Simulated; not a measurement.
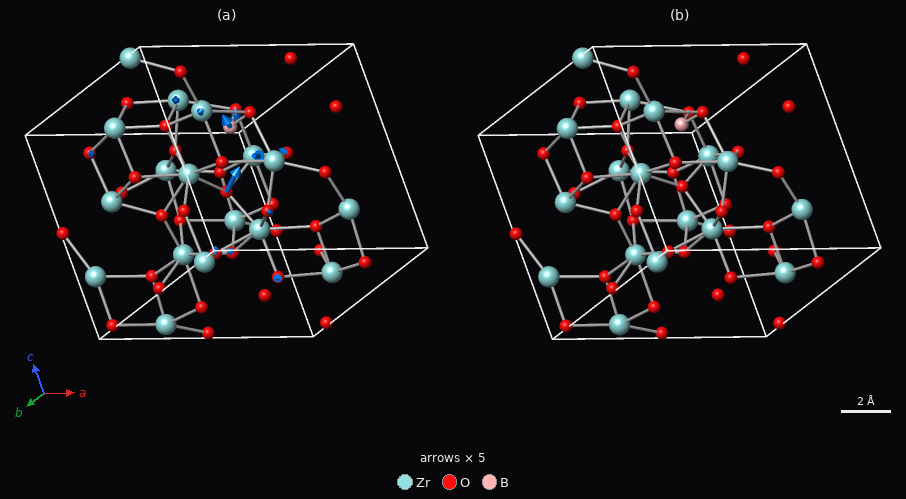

The structure of a defect cell of composition Zr16BO32 (cell charge +1) before (left) and after (right) a relaxation, at one scale. The blue arrows give the displacements, 5 times their true length.

Style: ball-and-stick. Shown: the cell of the calculation (origin shifted), from a free direction.

Case: B interstitial, charge +1, atoms relaxed at the host's cell.

Computed with an electronic-structure code, DFT PBE, scalar-relativistic, plane waves, PAW. Settings: plane-wave cutoff 420 eV; k-point mesh 2 × 2 × 2; occupations gaussian; smearing width 0.01 eV; mesh shifted by (0.5, 0.5, 0.5); no spin polarisation; atoms relaxed in a fixed cell; force threshold 0.025 eV/Å; at most 45 steps.

Question: Summarise the run.

Answer: An O atom moves most: 0.26 Å along [1 −2 2]. Largest moves by element: O 0.26 Å, Zr 0.16 Å, B 0.14 Å. The cell doesn't change. Among the contacts that change: B–Zr 2.564 → 2.834 Å, Zr–Zr 3.558 → 3.447 Å, O–Zr 2.342 → 2.241 Å, Zr–Zr 3.467 → 3.554 Å. Bond angles that change, for instance: Zr–O–B 87.2° → 102.3°, Zr–O–Zr 117.1° → 127.1°, Zr–O–Zr 125.1° → 132.1°. After 8 accepted moves (9 points after the start) the energy has fallen by 0.596 eV per cell of the calculation. Largest force component: 2.2 eV/Å at the start, 0.022 eV/Å at the end. 1 step only repeated the SCF at the same geometry. Cost: 4.4 min on 4 threads of Arm Neoverse V2, on a shared host, peak memory 2.7 GiB.

Limits of the set-up: the cell is charged, on a uniform background, and energies carry no finite-size correction.
